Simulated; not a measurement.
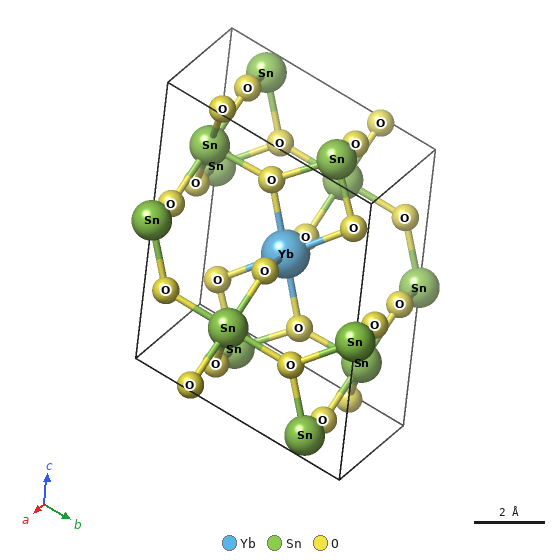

Crystal structure, ball-and-stick style, seen slightly off an axis. The supercell is drawn as a box. The host is SnO$_{2}$, in a cell of 24 sites, and the cell is neutral.

> Which defect is modelled here, and what are its neighbours?

Ytterbium on a tin site (a substitutional impurity). It is bonded to six O in a distorted octahedral arrangement at about 2.1 to 2.2 Å.

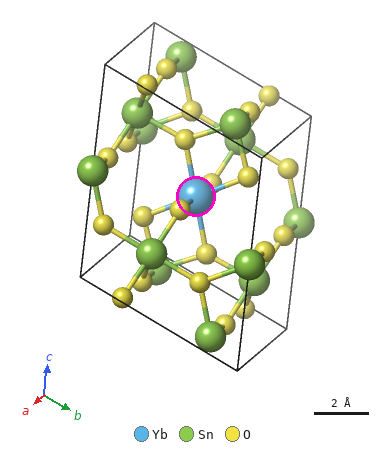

The same cell with a ring at the defect's site.

The atoms were relaxed in the host's cell with the program, DFT PBE+U, scalar-relativistic, plane waves, PAW.

The PBE+U relaxation behind this (24 atoms in its input) needed 6.7 min (wall time) on 8 threads of Arm Neoverse V1, with a peak memory of 3.6 GiB. The machine was shared with other jobs. The program was a development build.
